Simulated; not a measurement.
One cell, run at 12 values of the plane-wave cutoff (density cutoff scaled with it).
MoP₂ (Cmc2_1, 6 atoms in the cell); DFT PBE, scalar-relativistic, plane waves, PAW; 12×12×8 k-mesh, Gaussian smearing of 0.1 eV.
ΔE is the free energy less its value at the largest setting, 850 eV.
Dashed lines or grey bands mark the tolerance: 1 meV/atom and 0.1 GPa.
The pressure holds the program's Pulay correction for the finite basis; without it, low cutoffs would be much further off.
The atoms sit off their equilibrium sites.
Values: 150 eV, 200 eV, 250 eV, 300 eV, 350 eV, 380 eV, 420 eV, 460 eV, 520 eV, 600 eV, 700 eV and 850 eV.

> How do the results converge (to 1 meV/atom and 0.1 GPa)?

The free energy is within 1 meV/atom of the largest setting's value from 420 eV on. It is off by 7300 meV/atom at 150 eV, 44 meV/atom at 300 eV and 1.8 meV/atom at 380 eV (always above it). The pressure is within 0.1 GPa of the largest setting's value from 350 eV on. It is 3.3 GPa at 150 eV, −1.7 GPa at 200 eV, 1.8 GPa at 250 eV, 1.6 GPa at 300 eV and 1.3 GPa at 850 eV. The smaller bases give higher energies, which fall towards the limit as the basis grows.

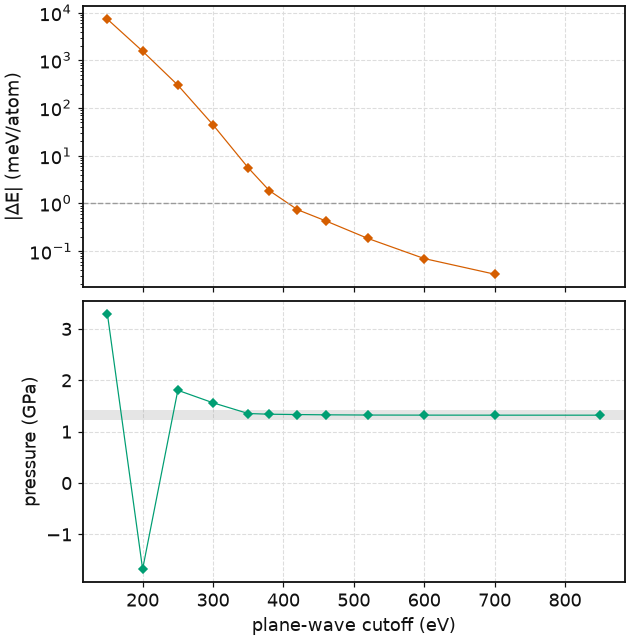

Cost: 12 timed runs behind this (PBE single point; inputs of 6 atoms) took 19 to 99 s of wall time each (median 39 s), on one thread of Intel Xeon at 2.7 GHz. Launch command: `dft run input.yaml --threads 1 --pin off --max-ram 2560MiB --backend cpu --events-out ev --progress --plain --runs-dir out`. The hosts were shared, so the times are rough. The program was a development build.
